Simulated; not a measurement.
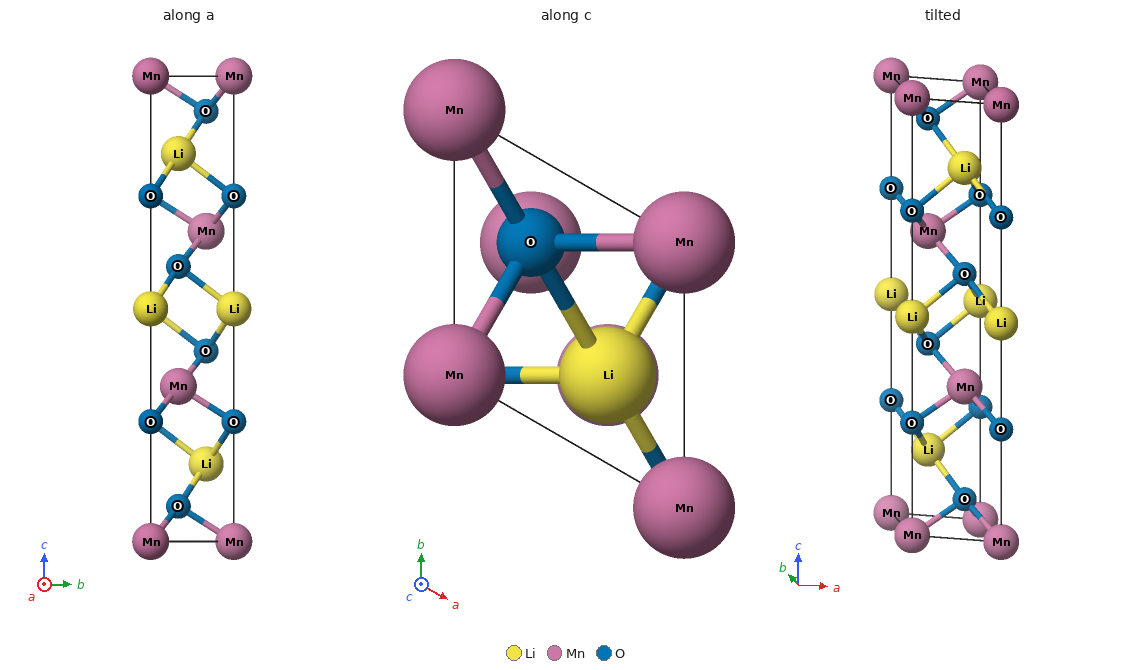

View along the a axis, along the c axis and slightly off an axis, drawn as a ball-and-stick model. One conventional unit cell is outlined, and atoms on its boundary appear in each equivalent place.

Count the atoms and give the formula.

Answer. LiMnO$_{2}$. The cell holds 3 Li, 3 Mn, 6 O, counting shared atoms by their share.

What kind of lattice is this?

Answer. Rhombohedral (trigonal R) lattice; the crystal system is trigonal.

Give the space group.

Answer. R-3m (No. 166), with Li on 3b, Mn on 3a and O on 6c.

Which textbook structure type do you recognise?

Answer. Α-NaFeO₂ type.

How far does the bonding extend?

Answer. With all bonds counted the structure is a three-dimensional framework. Leaving out the bonds to Li, what remains is MnO2 layers parallel to (001).

The model was built from a structure listed in the Materials Project. Earlier steps of the study may have refined or changed the cell and positions. It was the input of a calculation with the program.

At this level of theory the cell isn't at rest (stretched, at -8 GPa), so its distances can differ from those at equilibrium, the more so the softer the solid.

Run time: the PBE single point behind this (8 atoms in its input) took 2.5 min on one thread of Intel Xeon 6975P-C (Granite Rapids), with a peak memory of 2.2 GiB. Command: `dft run input.yaml --threads 1 --pin off --max-ram 2560MiB --backend cpu --events-out ev --progress --plain --runs-dir out`. The host was shared, so the time is rough. The program was a development build.
